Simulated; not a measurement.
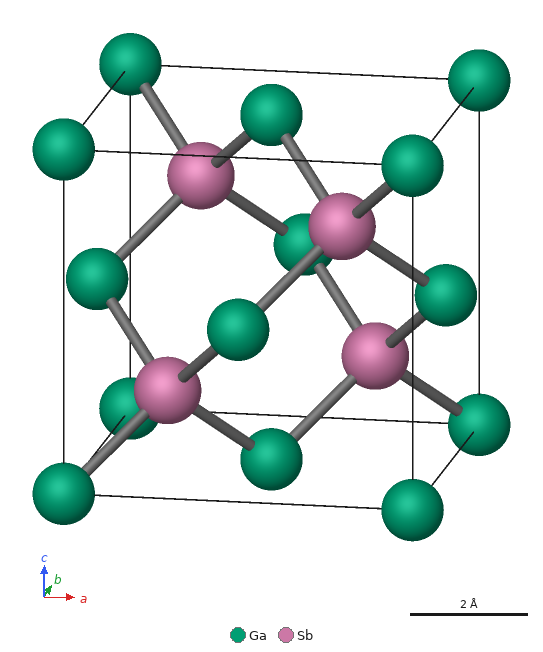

Reference structure: a symmetric starting cell of GaSb. A ball-and-stick model of the conventional cell (4 times the calculation's cell), seen slightly off an axis. Lengths and directions refer to the drawn axes.

Computed with DFT PBEsol, scalar-relativistic, plane waves, PAW. (plane-wave cutoff 420 eV; k-point mesh 10 × 10 × 10; occupations gaussian; smearing width 0.1 eV; no spin polarisation)

Change: Atoms are displaced by up to 0.08 Å (root mean square over those that move 0.07 Å): Ga 0.08 Å along −c, Sb 0.07 Å along +c. No relaxation follows. The starting cell wasn't computed here and needn't be at equilibrium, so pressure and forces aren't due to the change alone.

> What is the effect?

The pressure is 0.3 GPa (not all of it need come from the change, since the unchanged cell can be under pressure at this level too). The principal stresses (compression positive) are 3.5 GPa along [1 −1 0], −2.5 GPa along [1 1 0], none along the third axis. The largest forces, 1.1 eV/Å, act on Ga and Sb; on the Ga atom it points along +c. The forces point straight back along the displacements (cosine −1.00). Near-neighbour distances before and after: Ga–Sb 2.649 → 2.565 to 2.739 Å. The space group (tolerance 0.01 Å) goes from F-43m (No. 216) to Imm2 (No. 44).

The PBEsol single point behind this (2 atoms in its input) needed 27 s of wall time on one thread (processor not recorded). The program was a development build.
